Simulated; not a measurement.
# InN: how the settings move a single-point run

Aim: see which settings change the result for InN, by how much, and at what cost.

Program: an electronic-structure code. Level of theory: reference: DFT, r2SCAN, PAW with the program's default frozen-core files, scalar-relativistic. These are calculated values, not measurements.

### Step 1. The structure to begin with

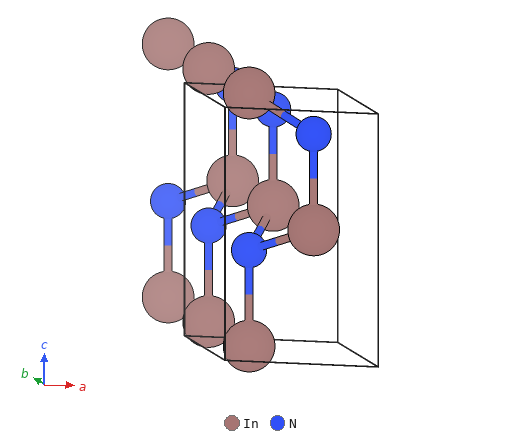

The starting structure, seen slightly off an axis (indium brown, nitrogen blue). 1×3×1 cells are drawn. Atoms on the faces are drawn again on the opposite ones.

Structure file:

```cif
data_structure
_symmetry_space_group_name_H-M 'P6_3mc'
_symmetry_Int_Tables_number 186
_cell_length_a 3.5506
_cell_length_b 3.5506
_cell_length_c 5.7326
_cell_angle_alpha 90.000
_cell_angle_beta 90.000
_cell_angle_gamma 120.000
_cell_volume 62.59
loop_
_atom_site_label
_atom_site_type_symbol
_atom_site_symmetry_multiplicity
_atom_site_Wyckoff_symbol
_atom_site_fract_x
_atom_site_fract_y
_atom_site_fract_z
_atom_site_occupancy
In1 In 2 b 0.66667 0.33333 0.50048 1
N1 N 2 b 0.66667 0.33333 0.87952 1
```

### Step 2. The reference run

Input file input.yaml:

```yaml
crystal:
  lattice:
    - [3.5506212421, 0.0, 0.0]
    - [-1.775310621, 3.0749281949, 0.0]
    - [0.0, 0.0, 5.73255892]
  atoms:
    - { symbol: In, position: [0.6666666667, 0.3333333333, 0.50047693] }
    - { symbol: In, position: [0.3333333333, 0.6666666667, 0.00047693] }
    - { symbol: "N", position: [0.6666666667, 0.3333333333, 0.87952307] }
    - { symbol: "N", position: [0.3333333333, 0.6666666667, 0.37952307] }
kpoints:
  mp_grid: { grid: [13, 13, 7] }
  band_path:
    path:
      - [0.0, 0.0, 0.0]
      - [0.5, 0.0, 0.0]
      - [0.3333333333, 0.3333333333, 0.0]
      - [0.0, 0.0, 0.0]
      - [0.0, 0.0, 0.5]
      - [0.5, 0.0, 0.5]
      - [0.3333333333, 0.3333333333, 0.5]
      - [0.0, 0.0, 0.5]
      - [0.5, 0.0, 0.5]
    npoints: 14
scf:
  occupations: { method: fermi_dirac, width: 0.03 }
hamiltonian:
  xc: r2scan
  pseudopotentials: { kind: paw }
output:
  forces: true
  stress: true
  eigenvalues: true
  efg: { contact_densities: true }
  populations: true
  bader: true
  dos: { projected: true, de: 0.2, e_range: [-14, 8] }
  write_density: true
  write_potential: true
  elf: true
  volumetric_format: npy
```

The run is started by

```sh
$ dft run input.yaml --threads 1 --pin off --max-ram 4096MiB --backend cpu --events-out ev --progress --plain --runs-dir out
```

Excerpt of the output:

```text
[...]
Basis set: ecut = 500 eV, 1629 PW (Γ), exchange–correlation on 108×108×180 points (64 copies of the dense FFT grid, shifted against one another)
[...]
k-points: 84 of 1183 (time reversal used)
[...]
SCF iter   1: F=—  HF=-11993.614573 eV  |F-HF|=—  |Δ(HF+E_count)|=         —  Δρ=8.82e-3  dr2=2.52e-2  dr2_τ=1.37e-1  ethr=1.77e-3  ⟨swp⟩=6.0  Hψ=8531  notcnv=0
preconditioner: auto → Resta (q_TF=auto, 2.488 Å⁻¹)  ε∞=4.2  [insulator: Δε(μ)=0.820 eV  Ē_g=15.692 eV  σ=0.030 eV  W_gap=0.62  n_scr=22 (ndim 8)  ℏωp=28.2 eV  f_vac=0.016  D(μ)=0.05/eV (n_scr^D=0)  ε∞_Penn≈4.2]
SCF iter   2: F=—  HF=-11993.661203 eV  |F-HF|=—  |Δ(HF+E_count)|=   4.66e-2  Δρ=4.76e-3  dr2=9.05e-3  dr2_τ=3.02e-4  ethr=7.01e-5  ⟨swp⟩=3.0  Hψ=4687  notcnv=0
[...]
SCF iter   5: F=—  HF=-11993.660853 eV  |F-HF|=—  |Δ(HF+E_count)|=   4.24e-5  Δρ=1.01e-4  dr2=6.62e-6  dr2_τ=1.62e-7  ethr=1.30e-7  ⟨swp⟩=2.3  Hψ=2782  notcnv=0
SCF iter   6: F=-11993.660858 eV  HF=-11993.660857 eV  |F-HF|=5.17e-8  |Δ(HF+E_count)|=   4.20e-6  Δρ=1.60e-5  dr2=8.96e-8  dr2_τ=6.60e-9  ethr=2.78e-10  ⟨swp⟩=7.5  Hψ=14407  notcnv=0
[...]
SCF converged after 6 iterations
Free energy (F): -11993.660858 eV
[...]
E sigma→0 (E₀):  -11993.660772 eV
[...]
Fermi energy:    9.210526 eV
[...]
  P = ⅓ Tr σ = -0.4855 GPa (-4.855 kbar)
[...]
```

It took 79 s on 1 thread of Arm Neoverse V1, shared host; peak memory 0.52 GiB.

### Step 3. Again, with mp_grid.grid [6, 6, 4]

Changes to input.yaml since step 2:

```diff
@@ -11,3 +11,3 @@
 kpoints:
-  mp_grid: { grid: [13, 13, 7] }
+  mp_grid: { grid: [6, 6, 4] }
   band_path:
@@ -35,7 +35 @@
   populations: true
-  bader: true
-  dos: { projected: true, de: 0.2, e_range: [-14, 8] }
-  write_density: true
-  write_potential: true
-  elf: true
-  volumetric_format: npy
```

The run is started by

```sh
$ dft run input.yaml --threads 1 --pin off --max-ram 4096MiB --backend cpu --events-out ev --progress --plain --runs-dir out
```

Log, shortened:

```text
In: output.efg is read without spin–orbit coupling, which moves field gradients at and beside such atoms by some per cent and up to a factor of two; PAW files take it under magnetization.noncollinear and magnetization.spin_orbit
[...]
Pseudopotentials: kind: paw
Pseudopotential: In, paw, valence charge 13, recommended cutoff 500 eV (meta_gga)
Pseudopotential: N, paw, valence charge 5, recommended cutoff 500 eV (meta_gga)
Functional definition: r2SCAN
[...]
Crystal: 4 atoms, lattice volume = 62.588 Å³
Basis set: ecut = 500 eV, 1629 PW (Γ), exchange–correlation on 108×108×180 points (64 copies of the dense FFT grid, shifted against one another)
Bands: 22, of which v1, the nominal top of the filled ones, is band 18 counted from 1 (17 counted from 0)
Symmetry: 12 space group operations
Space group: P63mc (ITA 186), of the structure as read, at distance tolerance 4.0e-5 Å
k-points: 21 of 144 (time reversal used)
[...]
SCF iter   1: F=—  HF=-11993.606844 eV  |F-HF|=—  |Δ(HF+E_count)|=         —  Δρ=8.82e-3  dr2=2.53e-2  dr2_τ=1.37e-1  ethr=1.77e-3  ⟨swp⟩=6.0  Hψ=2114  notcnv=0
[...]
SCF iter   7: F=-11993.653241 eV  HF=-11993.653241 eV  |F-HF|=2.66e-8  |Δ(HF+E_count)|=   2.34e-7  Δρ=1.12e-5  dr2=9.51e-8  dr2_τ=3.78e-9  ethr=2.78e-10  ⟨swp⟩=6.0  Hψ=2177  notcnv=0
[...]
NSCF: frozen V_eff on 113 k-points
SCF converged after 7 iterations
Free energy (F): -11993.653241 eV
[...]
E sigma→0 (E₀):  -11993.652849 eV
Entropy (-TS):   -0.000784 eV (-0.196 meV/atom)
Fermi energy:    9.190563 eV
[...]
--- Forces (eV/Å), atoms counted from 1 ---
  atom   1  In    -0.00000000     0.00000000    -0.00503261
  atom   2  In     0.00000000    -0.00000000    -0.00503261
  atom   3  N     -0.00000000     0.00000000     0.00500778
  atom   4  N      0.00000000    -0.00000000     0.00500778
[...]
--- Stress (GPa, compression-positive) ---
       -0.433943       0.000000      -0.000000
        0.000000      -0.433943      -0.000000
       -0.000000       0.000000      -0.541512
  P = ⅓ Tr σ = -0.4698 GPa (-4.698 kbar)
--- Band table (eV; the first three rows and the last of 21) ---
  k-point 0: bands = ["-6.3416", "-6.1638", "-4.6898", "-4.6749", "-4.6749", "-4.6011", "-4.6011", "-4.3849", "-4.3849", "-4.2433", "-4.2433", "-2.6609", "3.3714", "8.2626", "8.2626", "9.0857", "9.1472", "9.1472", "9.1997", "12.3359", "16.5482", "18.8335"]
[...]
--- Löwdin populations: 4 sites ---
  site symbol       q [e]
     0     In     12.0549
     1     In     12.0549
     2      N      5.9008
     3      N      5.9008
  spilling = 0.002463 (of n_electrons = 36.000000)
```

Run time: 20 s. Hardware: 1 thread of Arm Neoverse V1, shared host; peak memory 0.46 GiB.

Changing the k-point mesh moves the energy by +1.9 meV/atom. The energy is not variational in the mesh, so the sign tells nothing.

### Step 4. Variant: ecutwfc 33.1 Ry

Changes to input.yaml since step 2:

```diff
@@ -35,7 +35,3 @@
   populations: true
-  bader: true
-  dos: { projected: true, de: 0.2, e_range: [-14, 8] }
-  write_density: true
-  write_potential: true
-  elf: true
-  volumetric_format: npy
+basis:
+  ecutwfc: "33.1 Ry"
```

The run is started by

```sh
$ dft run input.yaml --threads 1 --pin off --max-ram 4096MiB --backend cpu --events-out ev --progress --plain --runs-dir out
```

Log, shortened:

```text
Warning: basis.ecutwfc = 450.3484423711014 eV is below the records' recommended 500 eV, and the density's cutoff is lower with it unless basis.ecutrho_ratio is high enough to keep the records' density cutoff: compare with a run at a higher cutoff
In: output.efg is read without spin–orbit coupling, which moves field gradients at and beside such atoms by some per cent and up to a factor of two; PAW files take it under magnetization.noncollinear and magnetization.spin_orbit
[...]
[... 4 set-up lines as earlier in the session ...]
[...]
Crystal: 4 atoms, lattice volume = 62.588 Å³
Basis set: ecut = 450.3484423711014 eV, 1387 PW (Γ), exchange–correlation on 100×100×160 points (64 copies of the dense FFT grid, shifted against one another)
[...]
NSCF: frozen V_eff on 113 k-points
SCF converged after 6 iterations
Free energy (F): -11993.655978 eV
[...]
E sigma→0 (E₀):  -11993.655892 eV
Entropy (-TS):   -0.000171 eV (-0.043 meV/atom)
Fermi energy:    9.210869 eV
[...]
--- Forces (eV/Å), atoms counted from 1 ---
  atom   1  In    -0.00000000     0.00000000    -0.00441365
  atom   2  In     0.00000000    -0.00000000    -0.00441365
  atom   3  N     -0.00000000     0.00000000     0.00430392
  atom   4  N      0.00000000    -0.00000000     0.00430392
[...]
--- Stress (GPa, compression-positive) ---
       -0.459883       0.000000      -0.000000
        0.000000      -0.459883       0.000000
       -0.000000       0.000000      -0.528279
  P = ⅓ Tr σ = -0.4827 GPa (-4.827 kbar)
--- Band table (eV; the first three rows and the last of 84) ---
[... band rows left out ...]
[...]
--- Löwdin populations: 4 sites ---
  site symbol       q [e]
     0     In     12.0548
     1     In     12.0548
     2      N      5.9009
     3      N      5.9009
  spilling = 0.002460 (of n_electrons = 36.000000)
```

It took 35 s on 1 thread of Arm Neoverse V1, shared host; peak memory 0.53 GiB.

Changing the cutoff moves the energy by +1.2 meV/atom. The lower cutoff gives the higher energy: the smaller basis describes the state less well. The log warns that the cutoff is under what these potentials recommend, so the shift is basis error.

### Step 5. All runs together

```csv
run,ending,energy change,pressure (GPa),gap (eV),force (eV/Å),cycles,time
reference,converged,0,-0.5,0.05,0.00,6,79 s
"1: mp_grid.grid [6, 6, 4]",converged,+1.9 meV/atom,-0.5,0.05,0.01,7,20 s
2: ecutwfc 33.1 Ry,converged,+1.2 meV/atom,-0.5,0.05,0.00,6,35 s
```

Times don't compare one to one where runs were asked for different outputs or read a saved state (see the inputs); cycles may leave out searches for a lower state.

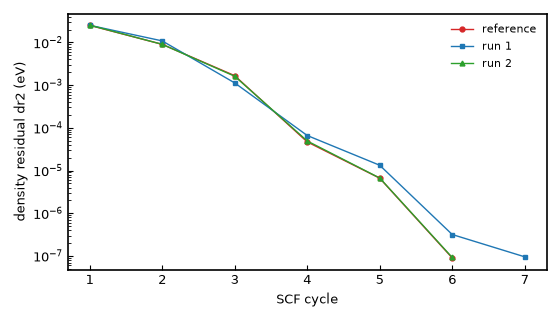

Residual by cycle in the longest SCF loop of each run; runs are numbered as in the table.

Of the converged runs whose energies compare with the reference's, «mp_grid.grid [6, 6, 4]» moves the energy most (+1.9 meV/atom) and «ecutwfc 33.1 Ry» least (+1.2 meV/atom). Run 2 ran under the cutoff that the potentials recommend, as the log warns, so basis error is mixed into its values.
